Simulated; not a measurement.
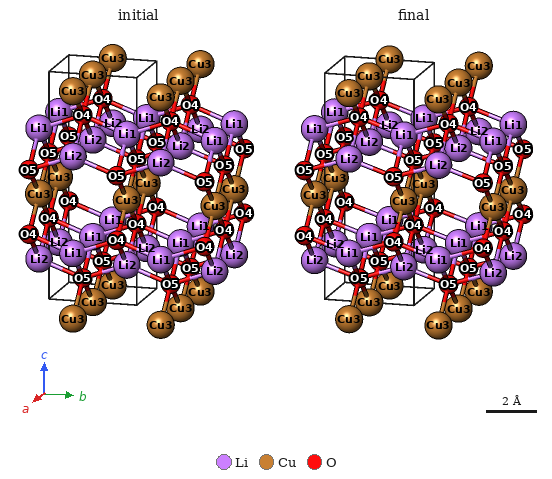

The structure of solid Li$_{2}$CuO$_{2}$ (set up in Immm) before (left) and after (right) a relaxation, at one scale.

The picture is a ball-and-stick view of the conventional cell (2 times the calculation's cell), repeated 2 × 2 × 1 with one cell outlined, seen slightly off an axis. Lengths and directions refer to the drawn axes.

Theory: DFT PBE, scalar-relativistic, plane waves, PAW. Settings: plane-wave cutoff 420 eV; k-point mesh 16 × 16 × 16; occupations gaussian; smearing width 0.1 eV; collinear spin; cell and atoms relaxed; force threshold 0.005 eV/Å; at most 80 steps.

Question: Describe what moved and what it gained.

Answer: After 6 accepted moves (8 points after the start) the energy has fallen by 22.6 meV per cell of the calculation. The largest force component goes from 0.27 to 0.00019 eV/Å. Pressure: 3.07 GPa at the start and 0.01 GPa at the end. At 2 points the geometry stayed and the basis and grid were re-selected for the new cell (energy shift of 4.8 meV per cell of the calculation at most each time). The largest moves relative to the cell, 0.037 Å, are those of Li1 and Li2. Li2 goes along −c. Largest moves by element: Li 0.037 Å, O 0.016 Å. Cu stays in place. The drawn cell changes as follows: a 2.860 → 2.901 Å (+1.4 %), b 3.654 → 3.719 Å (+1.8 %), c 9.377 → 9.320 Å (−0.6 %); the volume changes by +2.6 %. Some distances before and after: Li1–Li2 2.421 → 2.478 Å, Li1–O5 1.971 → 1.994 Å, Cu3–O4 1.956 → 1.977 Å, Li1–O4 1.944 → 1.956 Å. Among the angles between lasting bonds that change: Li2–O5–Li2 140.1° → 143.9°, O4–Li1–O4 140.1° → 143.9°. The space group stays Immm (No. 71).

Run time: a run of the PBE cell relaxation behind this (5 atoms in its input) took 10 min of wall time on one thread (processor not recorded). The program was a development build.
